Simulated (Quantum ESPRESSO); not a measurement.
**NbAs: relaxation of cell and atoms (part 1 of 2)**

- system: NbAs (4 atoms in the cell)
- method: Kohn-Sham DFT of a periodic cell, PBEsol, DFT+U, GBRV 1.5 PBEsol, no spin polarisation (Quantum ESPRESSO 7.5)

The structure derives from an entry of the Crystallography Open Database.

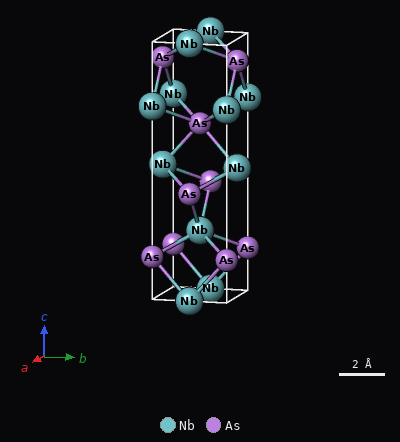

**Figure 1.** The input geometry (ball-and-stick view of the cell 2 times as large as that of the calculation, set on its symmetry axes, seen slightly off an axis). An atom can appear more than once, as a periodic image.

Input file
```
&CONTROL
  calculation = 'vc-relax'
  prefix = 'pwscf'
  outdir = './tmp'
  pseudo_dir = './pseudo'
  tprnfor = .true.
  tstress = .true.
  disk_io = 'low'
  nstep = 40
  forc_conv_thr = 0.0004
  etot_conv_thr = 1d-05
/
&SYSTEM
  ibrav = 0
  nat = 4
  ntyp = 2
  ecutwfc = 45
  ecutrho = 360
  nbnd = 29
  occupations = 'smearing'
  smearing = 'fd'
  degauss = 0.00367493
/
&ELECTRONS
  conv_thr = 8d-10
  electron_maxstep = 120
  mixing_beta = 0.3
/
&IONS
  ion_dynamics = 'bfgs'
/
&CELL
  cell_dynamics = 'bfgs'
  press = 0
  press_conv_thr = 0.3
/
ATOMIC_SPECIES
Nb    92.9064 nb_pbesol_v1.uspp.F.UPF
As    74.9216 as_pbesol_v1.uspp.F.UPF
CELL_PARAMETERS bohr
  -3.2613838322    3.2613838322   11.0360005678
   3.2613838322   -3.2613838322   11.0360005678
   3.2613838322    3.2613838322  -11.0360005678
ATOMIC_POSITIONS bohr
Nb     0.0000000000    3.2613838322    0.0000000000
Nb     0.0000000000    0.0000000000   16.5540008517
As     0.0000000000    3.2613838322    9.1819524724
As     0.0000000000    0.0000000000    3.6639521885
K_POINTS automatic
5 5 5 0 0 0
HUBBARD {atomic}
U Nb-4d 4.0
```

Hardware: 2 threads of AMD EPYC (Zen 5), 16 GiB of memory available, shared host.

Command:
```bash
OMP_NUM_THREADS=1 mpirun -n 2 pw.x -nk 2 -in pw.in > pw.out
```

What the program printed
```
This program is part of the open-source Quantum ESPRESSO suite
     for quantum simulation of materials; please cite
         "P. Giannozzi et al., J. Phys.:Condens. Matter 21 395502 (2009);
         "P. Giannozzi et al., J. Phys.:Condens. Matter 29 465901 (2017);
         "P. Giannozzi et al., J. Chem. Phys. 152 154105 (2020);
          URL
     in publications or presentations arising from this work. More details at

     Message from routine setup:
     using ibrav=0 with symmetry is DISCOURAGED, use correct ibrav instead

     K-points division:     npool     =       2
     Subspace diagonalization in iterative solution of the eigenvalue problem:
     a serial algorithm will be used

     G-vector sticks info
     --------------------
     sticks:   dense  smooth     PW     G-vecs:    dense   smooth      PW
     Sum        2909    1461    457                54091    19107    3347

     Using Slab Decomposition

     bravais-lattice index     =            0
     lattice parameter (alat)  =      11.9610  a.u.
     unit-cell volume          =     469.5432 (a.u.)^3
     number of atoms/cell      =            4
     number of atomic types    =            2
     number of electrons       =        36.00
     number of Kohn-Sham states=           29
     kinetic-energy cutoff     =      45.0000  Ry
     charge density cutoff     =     360.0000  Ry
     scf convergence threshold =      8.0E-10
     mixing beta               =       0.3000
     number of iterations used =            8  plain     mixing
     energy convergence thresh.=      1.0E-05
     force convergence thresh. =      4.0E-04
     press convergence thresh. =      3.0E-01
     Exchange-correlation= SLA  PW   PSX  PSC
                           (   1   4  10   8   0   0   0)
     nstep                     =           40

     Hubbard projectors: atomic
     Hubbard parameters of DFT+U (Dudarev formulation) in eV:
     U(Nb-4d) =  4.0000

     Internal variables: lda_plus_u =T, lda_plus_u_kind = 0

     Internal variables: orbital_resolved =F, hub_pot_fix =F, apply_U = F

     celldm(1)=  11.961043  celldm(2)=   0.000000  celldm(3)=   0.000000
     celldm(4)=   0.000000  celldm(5)=   0.000000  celldm(6)=   0.000000

     crystal axes: (cart. coord. in units of alat)
               a(1) = (  -0.272667   0.272667   0.922662 )
               a(2) = (   0.272667  -0.272667   0.922662 )
               a(3) = (   0.272667   0.272667  -0.922662 )

     reciprocal axes: (cart. coord. in units 2 pi/alat)
               b(1) = (  0.000000  1.833737  0.541910 )
               b(2) = (  1.833737  0.000000  0.541910 )
               b(3) = (  1.833737  1.833737  0.000000 )

     PseudoPot. # 1 for Nb read from file:
     nb_pbesol_v1.uspp.F.UPF
     Pseudo is Ultrasoft + core correction, Zval = 13.0
     Generated by new atomic code, or converted to UPF format
     Using radial grid of  887 points,  6 beta functions with:
                l(1) =   0
                l(2) =   0
                l(3) =   1
                l(4) =   1
                l(5) =   2
                l(6) =   2
     Q(r) pseudized with  6 coefficients,  rinner =    1.000   1.000   1.000
                                                       1.000   1.000

     PseudoPot. # 2 for As read from file:
     as_pbesol_v1.uspp.F.UPF
     Pseudo is Ultrasoft + core correction, Zval =  5.0
     Generated by new atomic code, or converted to UPF format
     Using radial grid of  875 points,  6 beta functions with:
                l(1) =   0
                l(2) =   0
                l(3) =   1
                l(4) =   1
                l(5) =   2
                l(6) =   2
     Q(r) pseudized with  8 coefficients,  rinner =    1.300   1.300   1.300
                                                       1.300   1.300

     atomic species   valence    mass     pseudopotential
     Nb               13.00    92.90640     Nb( 1.00)
     As                5.00    74.92160     As( 1.00)

      8 Sym. Ops. (no inversion) found ( 4 have fractional translation)

   Cartesian axes

     site n.     atom                  positions (alat units)
         1        Nb     tau(   1) = (   0.0000000   0.2726672   0.0000000  )
         2        Nb     tau(   2) = (   0.0000000   0.0000000   1.3839931  )
         3        As     tau(   3) = (   0.0000000   0.2726672   0.7676548  )
         4        As     tau(   4) = (   0.0000000   0.0000000   0.3063238  )

     number of k points=    18  Fermi-Dirac smearing, width (Ry)=  0.0037
                       cart. coord. in units 2pi/alat
        k(    1) = (   0.0000000   0.0000000   0.0000000), wk =   0.0160000
        k(    2) = (   0.3667475   0.3667475   0.0000000), wk =   0.0640000
        k(    3) = (   0.7334950   0.7334950   0.0000000), wk =   0.0640000
        k(    4) = (   0.3667475   0.0000000   0.1083820), wk =   0.1280000
        k(    5) = (   0.7334950   0.3667475   0.1083820), wk =   0.2560000
        k(    6) = (   1.1002425   0.7334950   0.1083820), wk =   0.1280000
        k(    7) = (   0.7334950   0.0000000   0.2167641), wk =   0.1280000
        k(    8) = (   1.1002425   0.3667475   0.2167641), wk =   0.2560000
        k(    9) = (   0.3667475  -0.3667475   0.2167641), wk =   0.1280000
        k(   10) = (   0.7334950   0.7334950   0.2167641), wk =   0.1280000
        k(   11) = (   0.0000000   0.0000000   0.2167641), wk =   0.0320000
        k(   12) = (   0.0000000  -0.3667475   0.3251461), wk =   0.1280000
        k(   13) = (  -0.0000000   1.1002425  -0.1083820), wk =   0.1280000
        k(   14) = (  -1.4669900  -0.3667475  -0.1083820), wk =   0.1280000
        k(   15) = (   0.0000000   0.7334950   0.0000000), wk =   0.0640000
        k(   16) = (   0.3667475   1.1002425   0.0000000), wk =   0.1280000
        k(   17) = (   0.0000000   0.0000000   0.4335282), wk =   0.0320000
        k(   18) = (  -0.0000000   1.4669900   0.0000000), wk =   0.0640000

     Dense  grid:    54091 G-vectors     FFT dimensions: (  80,  80,  80)

     Smooth grid:    19107 G-vectors     FFT dimensions: (  60,  60,  54)

     Initial potential from superposition of free atoms

     starting charge      35.9946, renormalised to      36.0000

     STARTING HUBBARD OCCUPATIONS:

     =================== HUBBARD OCCUPATIONS ===================
     ------------------------ ATOM    1 ------------------------
     Tr[ns(  1)] =   4.00000
     eigenvalues:
       0.400  0.400  0.400  0.400  0.400
     eigenvectors (columns):
       1.000  0.000  0.000  0.000  0.000
       0.000  1.000  0.000  0.000  0.000
       0.000  0.000  1.000  0.000  0.000
       0.000  0.000  0.000  1.000  0.000
       0.000  0.000  0.000  0.000  1.000
     occupation matrix ns (before diag.):
       0.400  0.000  0.000  0.000  0.000
       0.000  0.400  0.000  0.000  0.000
       0.000  0.000  0.400  0.000  0.000
       0.000  0.000  0.000  0.400  0.000
       0.000  0.000  0.000  0.000  0.400
     ------------------------ ATOM    2 ------------------------
     Tr[ns(  2)] =   4.00000
     eigenvalues:
       0.400  0.400  0.400  0.400  0.400
     eigenvectors (columns):
       1.000  0.000  0.000  0.000  0.000
       0.000  1.000  0.000  0.000  0.000
       0.000  0.000  1.000  0.000  0.000
       0.000  0.000  0.000  1.000  0.000
       0.000  0.000  0.000  0.000  1.000
     occupation matrix ns (before diag.):
       0.400  0.000  0.000  0.000  0.000
       0.000  0.400  0.000  0.000  0.000
       0.000  0.000  0.400  0.000  0.000
       0.000  0.000  0.000  0.400  0.000
       0.000  0.000  0.000  0.000  0.400

     Number of occupied Hubbard levels =    8.0000

     Atomic wfc used for Hubbard projectors are NOT orthogonalized

     Starting wfcs are   34 randomized atomic wfcs

     Self-consistent Calculation

     iteration #  1     ecut=    45.00 Ry     beta= 0.30
     Davidson diagonalization with overlap
     ethr =  1.00E-02,  avg # of iterations =  4.9

     =================== HUBBARD OCCUPATIONS ===================
     ------------------------ ATOM    1 ------------------------
     Tr[ns(  1)] =   5.66502
     eigenvalues:
       0.547  0.558  0.563  0.572  0.593
     eigenvectors (columns):
      -0.000  0.000  0.000  0.024  1.000
      -0.000  0.000  1.000 -0.000 -0.000
      -0.000  1.000 -0.000 -0.000 -0.000
       0.000 -0.000 -0.000 -1.000  0.024
       1.000  0.000  0.000  0.000  0.000
     occupation matrix ns (before diag.):
       0.593 -0.000 -0.000  0.001  0.000
      -0.000  0.563 -0.000  0.000  0.000
      -0.000 -0.000  0.558  0.000  0.000
       0.001  0.000  0.000  0.572 -0.000
       0.000  0.000  0.000 -0.000  0.547
     ------------------------ ATOM    2 ------------------------
     Tr[ns(  2)] =   5.66502
     eigenvalues:
       0.547  0.558  0.563  0.572  0.593
     eigenvectors (columns):
      -0.000  0.000  0.000 -0.024  1.000
      -0.000  1.000 -0.000 -0.000 -0.000
      -0.000  0.000  1.000 -0.000 -0.000
       0.000 -0.000 -0.000 -1.000 -0.024
       1.000  0.000  0.000  0.000  0.000
     occupation matrix ns (before diag.):
       0.593 -0.000 -0.000 -0.001  0.000
      -0.000  0.558 -0.000  0.000  0.000
      -0.000 -0.000  0.563  0.000  0.000
      -0.001  0.000  0.000  0.572 -0.000
       0.000  0.000  0.000 -0.000  0.547

     Number of occupied Hubbard levels =   11.3300

     total energy              =    -315.19509794 Ry
     estimated scf accuracy    <       0.57612673 Ry

     iteration #  2     ecut=    45.00 Ry     beta= 0.30
     Davidson diagonalization with overlap
     ethr =  1.60E-03,  avg # of iterations =  2.0

     total energy              =    -315.34458289 Ry
     estimated scf accuracy    <       0.05087737 Ry

     iteration #  3     ecut=    45.00 Ry     beta= 0.30
     Davidson diagonalization with overlap
     ethr =  1.41E-04,  avg # of iterations =  2.9

     total energy              =    -315.34957049 Ry
     estimated scf accuracy    <       0.02121080 Ry

     iteration #  4     ecut=    45.00 Ry     beta= 0.30
     Davidson diagonalization with overlap
     ethr =  5.89E-05,  avg # of iterations =  2.7

     total energy              =    -315.35142041 Ry
     estimated scf accuracy    <       0.00091709 Ry

     iteration #  5     ecut=    45.00 Ry     beta= 0.30
     Davidson diagonalization with overlap
     ethr =  2.55E-06,  avg # of iterations =  5.9

     total energy              =    -315.35164523 Ry
     estimated scf accuracy    <       0.00088304 Ry

     iteration #  6     ecut=    45.00 Ry     beta= 0.30
     Davidson diagonalization with overlap
     ethr =  2.45E-06,  avg # of iterations =  1.9

     total energy              =    -315.35176495 Ry
     estimated scf accuracy    <       0.00003003 Ry

     iteration #  7     ecut=    45.00 Ry     beta= 0.30
     Davidson diagonalization with overlap
     ethr =  8.34E-08,  avg # of iterations =  4.0

     total energy              =    -315.35177700 Ry
     estimated scf accuracy    <       0.00000577 Ry

     iteration #  8     ecut=    45.00 Ry     beta= 0.30
     Davidson diagonalization with overlap
     ethr =  1.60E-08,  avg # of iterations =  3.3

     total energy              =    -315.35177886 Ry
     estimated scf accuracy    <       0.00000032 Ry

     iteration #  9     ecut=    45.00 Ry     beta= 0.30
     Davidson diagonalization with overlap
     ethr =  8.81E-10,  avg # of iterations =  4.6

     total energy              =    -315.35177919 Ry
     estimated scf accuracy    <       0.00000009 Ry

     iteration # 10     ecut=    45.00 Ry     beta= 0.30
     Davidson diagonalization with overlap
     ethr =  2.40E-10,  avg # of iterations =  1.7

     total energy              =    -315.35177921 Ry
     estimated scf accuracy    <       0.00000002 Ry

[... 69 further cycles ...]
     iteration #  7     ecut=    45.00 Ry     beta= 0.30
     Davidson diagonalization with overlap
     ethr =  3.02E-07,  avg # of iterations =  2.0

     total energy              =    -315.35781581 Ry
     estimated scf accuracy    <       0.00002254 Ry

     iteration #  8     ecut=    45.00 Ry     beta= 0.30
     Davidson diagonalization with overlap
     ethr =  6.26E-08,  avg # of iterations =  2.1

     total energy              =    -315.35782112 Ry
     estimated scf accuracy    <       0.00000067 Ry

     iteration #  9     ecut=    45.00 Ry     beta= 0.30
     Davidson diagonalization with overlap
     ethr =  1.86E-09,  avg # of iterations =  4.0

     total energy              =    -315.35782146 Ry
     estimated scf accuracy    <       0.00000158 Ry

     iteration # 10     ecut=    45.00 Ry     beta= 0.30
     Davidson diagonalization with overlap
     ethr =  1.86E-09,  avg # of iterations =  2.0

     total energy              =    -315.35782170 Ry
     estimated scf accuracy    <       0.00000002 Ry

     iteration # 11     ecut=    45.00 Ry     beta= 0.30
     Davidson diagonalization with overlap
     ethr =  5.87E-11,  avg # of iterations =  4.1

     total energy              =    -315.35782171 Ry
     estimated scf accuracy    <       0.00000001 Ry
```

Run time: the PBEsol+U cell relaxation behind this (4 atoms in its input) took 2.1 min (wall time) on 2 MPI ranks of AMD EPYC 9R45 (Zen 5). The machine was shared with other jobs, which can slow a run.
